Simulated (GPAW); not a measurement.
System: HgS (space group F-43m).

Computed with GPAW 26.7.0: PAW DFT in plane waves, on a grid or in atomic orbitals, no spin polarisation; energies at scaled volumes of the given cell, shape and fractions fixed, counted from the fit's minimum, third-order Birch-Murnaghan fit. All runs: no spin polarisation.

```tsv
setting	value
k mesh	6×6×6
occupations	Fermi–Dirac
smearing width	0.05 eV
wave cutoff	600 eV
```

Settings that differ: rSCAN: potentials GPAW-PAW-data-sets-(gpaw-data-1.2.1); SOGGA: potentials PAW-data-sets-made-by gpaw-setup-for-the-functional; revPBE + D4: potentials GPAW-PAW-data-sets-(gpaw-data-1.2.1).

What does the calculation give for the pressure against volume, with one curve for each functional? The cases: rSCAN; SOGGA; revPBE + D4.

The fitted equilibrium volumes, smallest first, are SOGGA 25.564, revPBE + D4 26.076, rSCAN 26.306 Å³/atom. The fitted bulk moduli, smallest first, are revPBE + D4 54.9, rSCAN 57.4, SOGGA 60.2 GPa. For rSCAN, the pressure falls from 8.25 GPa at volume 23.54 Å³/atom to −0.58 GPa at 26.55 Å³/atom, and changes sign near 26.28 Å³/atom. For SOGGA, the pressure falls from 6.00 GPa at volume 23.54 Å³/atom to −2.14 GPa at 26.55 Å³/atom, and changes sign near 25.54 Å³/atom.

rSCAN:
| volume (Å³/atom) | pressure (GPa) |
| --- | --- |
| 23.54 | 8.25 |
| 24.05 | 6.34 |
| 24.55 | 4.63 |
| 25.05 | 3.10 |
| 25.55 | 1.74 |
| 26.05 | 0.51 |
| 26.55 | −0.58 |

SOGGA:
| volume (Å³/atom) | pressure (GPa) |
| --- | --- |
| 23.54 | 6.00 |
| 24.05 | 4.23 |
| 24.55 | 2.64 |
| 25.05 | 1.23 |
| 25.55 | −0.02 |
| 26.05 | −1.14 |
| 26.55 | −2.14 |

revPBE + D4:
| volume (Å³/atom) | pressure (GPa) |
| --- | --- |
| 23.54 | 7.17 |
| 24.05 | 5.40 |
| 24.55 | 3.81 |
| 25.05 | 2.40 |
| 25.55 | 1.13 |
| 26.05 | 0.01 |
| 26.55 | −1.00 |

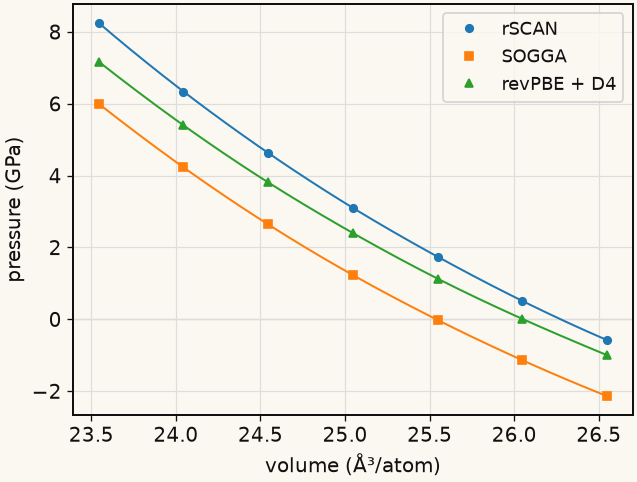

Limits of the calculation: the fit and the printed pressures may not fully agree, or the minimum may lie near the end of the range (rSCAN); spin-orbit coupling left out, heavy elements.

Wall-clock times with 2 atoms in the input: revPBE+D4 equation of state, 60 s; SOGGA equation of state, 68 s; rSCAN equation of state, 3.1 min. They ran on one thread of Arm Neoverse V2. Each time covers all that its run computed. The hosts were shared with other jobs.
